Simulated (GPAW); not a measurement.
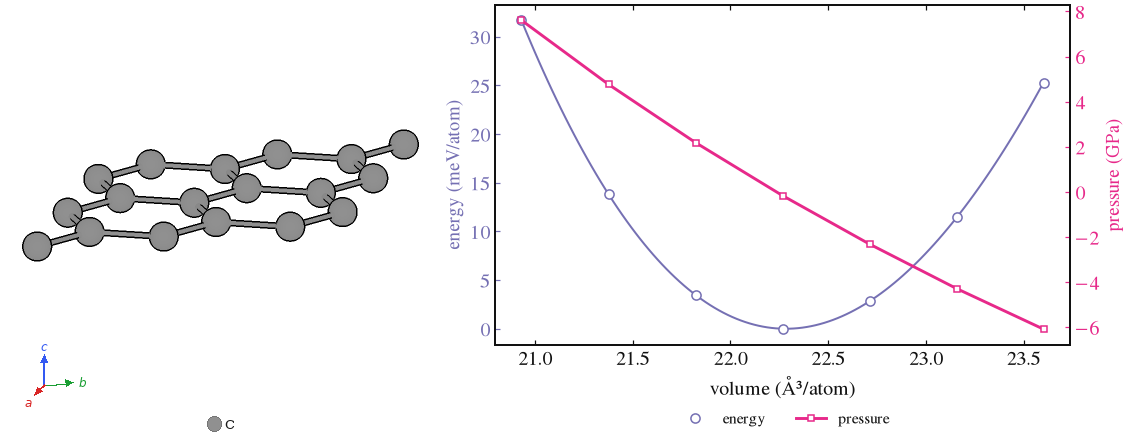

Method: PAW DFT in plane waves, on a grid or in atomic orbitals, no spin polarisation; energies at scaled volumes of the given cell, shape and fractions fixed, counted from the fit's minimum, third-order Birch-Murnaghan fit (GPAW 26.7.0). Level: r2SCAN.

- k mesh: 12×12×3
- occupations: Fermi–Dirac
- smearing width: 0.05 eV
- potentials: GPAW PAW data sets (gpaw data 1.2.1)
- wave cutoff: 800 eV
- program settings: basis pw

Cell as given: a = 2.456 Å, b = 2.456 Å, c = 8.524 Å, α = 90.00°, β = 90.00°, γ = 120.00°; 2 atoms.

Figure. Energy and pressure against volume for C, space group P6/mmm (No. 191). The slab (repeated in the plane, vacuum cut away) is drawn beside the plot.

A third-order Birch–Murnaghan fit gives V0 = 22.28 Å³/atom, B0 = 113 GPa and B′ = 3.4. The energy is 31.69 meV/atom at volume 20.93 Å³/atom and 25.29 meV/atom at 23.60 Å³/atom; the lowest computed point is at volume 22.27 Å³/atom (−0.04 meV/atom). The pressure falls from 7.61 GPa at volume 20.93 Å³/atom to −6.08 GPa at 23.60 Å³/atom, and changes sign near 22.24 Å³/atom.

Caveats: the atomic fractions, and in a volume scan the shape, are frozen while scaling, which makes layered, chain and framework solids too stiff.

Time and hardware: the r2SCAN equation of state behind this (2 atoms in its input) needed 49 s on 4 MPI ranks of Intel Xeon 6975P-C (Granite Rapids). The host was shared, so the time is rough.
